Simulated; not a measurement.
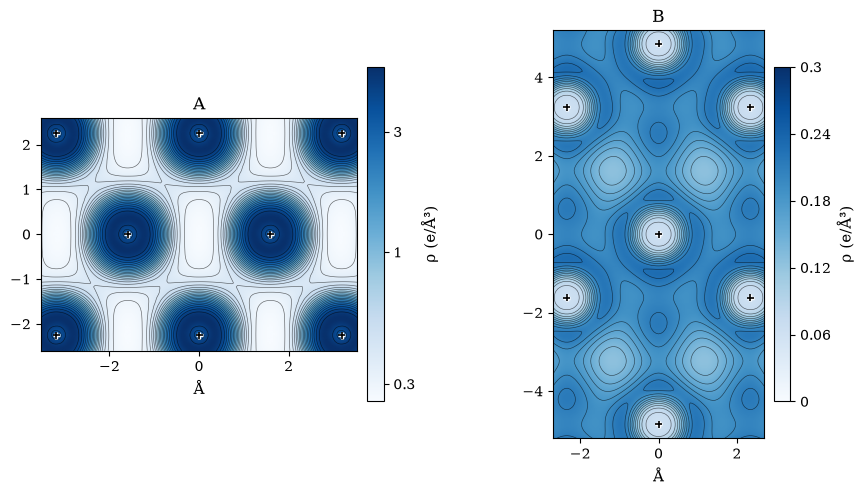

The valence electron density of 2 systems, each on a plane through atoms (crosses mark nuclei in the plane).

Computed with an electronic-structure code, DFT LDA, scalar-relativistic, plane waves, PAW.

System 1: W, the (011̄) plane of the conventional cell. Space group Im-3m; computed pressure about −14 GPa in this cell.

```yaml
crystal:
  lattice:
    - [3.18356, 0.00000, 0.00000]
    - [0.00000, 3.18356, 0.00000]
    - [0.00000, 0.00000, 3.18356]
  atoms:
    - { symbol: W, position: [0.00000, 0.00000, 0.00000] }
    - { symbol: W, position: [0.50000, 0.50000, 0.50000] }
```

System 2: Al, the (110) plane of the conventional cell. Space group P6₃/mmc; a cell that goes back to a database of computed crystals (as listed there, or changed since), not necessarily the ambient phase.

```cif
data_structure
_symmetry_space_group_name_H-M 'P 1'
_symmetry_Int_Tables_number 1
_cell_length_a 2.8025
_cell_length_b 2.8025
_cell_length_c 4.6858
_cell_angle_alpha 90.000
_cell_angle_beta 90.000
_cell_angle_gamma 120.000
_cell_volume 31.87
loop_
_atom_site_label
_atom_site_type_symbol
_atom_site_fract_x
_atom_site_fract_y
_atom_site_fract_z
_atom_site_occupancy
Al1 Al 0.66667 0.33333 0.75000 1
Al2 Al 0.33333 0.66667 0.25000 1
```

Which map belongs to which system?

Answer. Panel A is system 1, W: the plane holds W. W–W (2.76 Å): the density is about 0.4 e/Å³ at the midpoint. Panel B is system 2, Al: the plane holds Al. Al–Al (2.85 Å): ρ is about 0.2 e/Å³ halfway.

Wall-clock times: LDA single point, 11 s; LDA cell relaxation (2 atoms), 16 s. They ran on one thread of Intel Xeon 6975P-C (Granite Rapids). Launch command of the longer: `dft run input.yaml --threads 1 --pin off --max-ram 3072MiB --backend cpu --events-out ev --progress --plain --runs-dir out`. The times give a sense of scale, and aren't a controlled comparison. The hosts were shared with other jobs. The program was a development build.
